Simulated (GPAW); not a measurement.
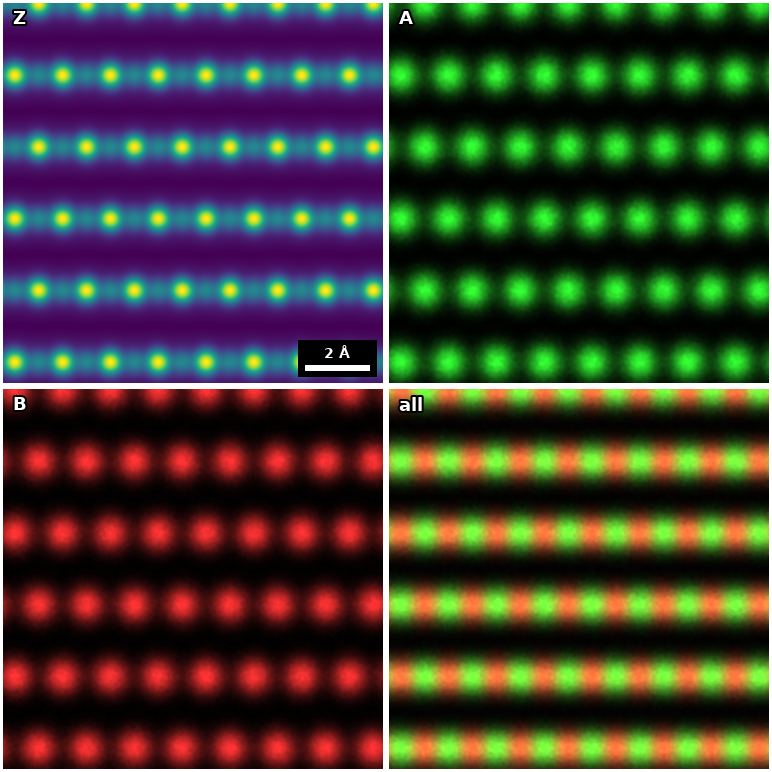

ScRu (Pm-3m, No. 221) along [221]. Panel Z: Simulated incoherent Z contrast: every atom adds Z^1.7 spread by a probe of 0.53 Å full width; channelling and multiple scattering are left out. The probe carries 15 % of its weight in a tail 2.5 times as wide. The display is stretched by a gamma of 0.65; percentages refer to the linear signal. The other panels are simulated element maps (the number of atoms of one element along the beam, blurred by 0.9 Å, with counting noise; each on its own scale, no channelling); the last overlays them. Structure used: an entry of the Crystallography Open Database, as set up for an electronic-structure calculation.

```
Ru Sc
1.0
     3.20300    0.00000    0.00000
     0.00000    3.20300    0.00000
     0.00000    0.00000    3.20300
Ru Sc
1 1
Direct
  0.00000 0.00000 0.00000
  0.50000 0.50000 0.50000
```

> Which element does each lettered map show?

A: Ru, B: Sc. The projected cell (1.51 × 2.39 Å, 108°) holds 2 columns: 1 of Ru and 1 of Sc. No column is shared by two of the mapped elements.

Time and hardware: the PBE single point behind this (2 atoms in its input) needed 12 s (wall time) on one thread of Intel Xeon 6975P-C (Granite Rapids). The host was shared with other jobs, which can slow a run.
